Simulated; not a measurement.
Given this structure:

```xyz
24
Lattice="8.0338 0.0000 0.0000 -4.0169 6.9575 0.0000 0.0000 0.0000 9.8290" Properties=species:S:1:pos:R:3 pbc="T T T"
Ge    0.0000    2.2894    6.9508
Si    0.0000    0.0000    3.7155
Ge    1.9827    3.4936    3.6745
Ge   -1.9827    3.4936    3.6745
Ge    1.9827    1.1447    2.8781
Ge    6.0511    1.1447    2.8781
Si    0.0000    0.0000    6.1135
Ge    4.0169    4.6680    2.8781
Ge    4.0169    4.6086    0.3982
Si    4.0169    2.3192    6.9918
Ge   -2.0342    5.8128    6.9508
Ge    2.0342    5.8128    6.9508
Ge    5.9996    3.4639    6.1544
Ge    2.0342    3.4639    6.1544
Si    4.0169    2.3192    9.3898
Ge    4.0169    0.0297    6.1544
Ge    0.0000    6.9277    3.6745
Si    0.0000    4.6383    0.4391
Ge    5.9996    1.1744    0.3982
Ge    2.0342    1.1744    0.3982
Ge    1.9827    5.7830    9.4307
Ge   -1.9827    5.7830    9.4307
Si    0.0000    4.6383    2.8372
Ge    0.0000    2.3489    9.4307
```

Work out the structure from the coordinates.

Answer. Formula: SiGe3. It belongs to space group R-3m (No. 166) and has a rhombohedral (trigonal R) lattice. Counting shared atoms by their share gives 6 Si, 18 Ge, or 24 atoms. The coordination shell of Ge holds three Ge and one Si in a tetrahedral arrangement (2.48 Å to Ge, 2.44 Å to Si). Si is coordinated by three Ge and one Si in a tetrahedral arrangement (2.44 Å to Ge, 2.40 Å to Si). The bonds build a three-dimensional framework.

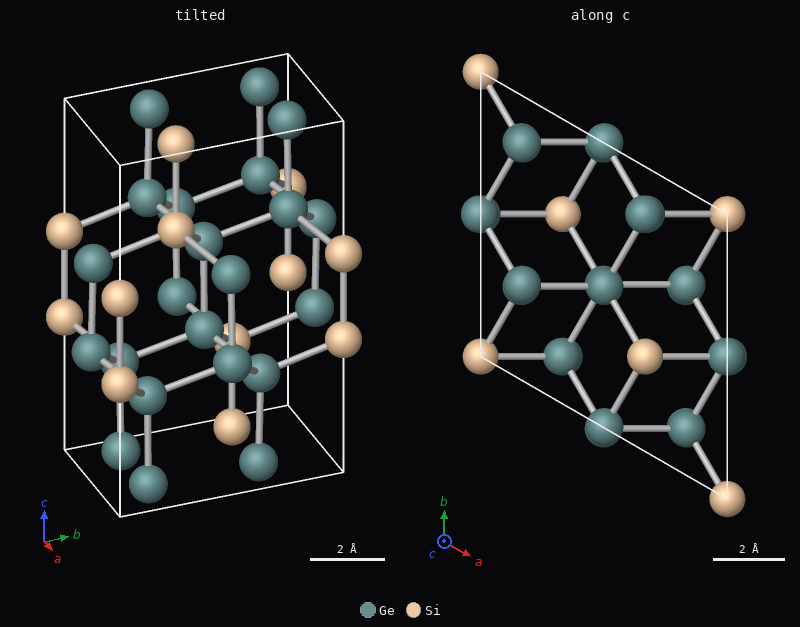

Drawn in the ball-and-stick manner and seen slightly off an axis and along the c axis. The edges of the conventional unit cell are marked.

Origin of the cell: a structure listed in the Materials Project, with elements exchanged, so it need not be a known form of the compound. It is drawn as it came out of a relaxation with the program, DFT PBE, scalar-relativistic, plane waves, PAW.

Cost: the PBE cell relaxation behind this (8 atoms in its input) took 31 s of wall time on one thread of AMD EPYC 9R45 (Zen 5), with a peak memory of 0.6 GiB. Command: `dft run input.yaml --threads 1 --pin off --max-ram 2560MiB --backend cpu --events-out ev --progress --plain --runs-dir out`. The host was shared, so the time is rough. The program was a development build.
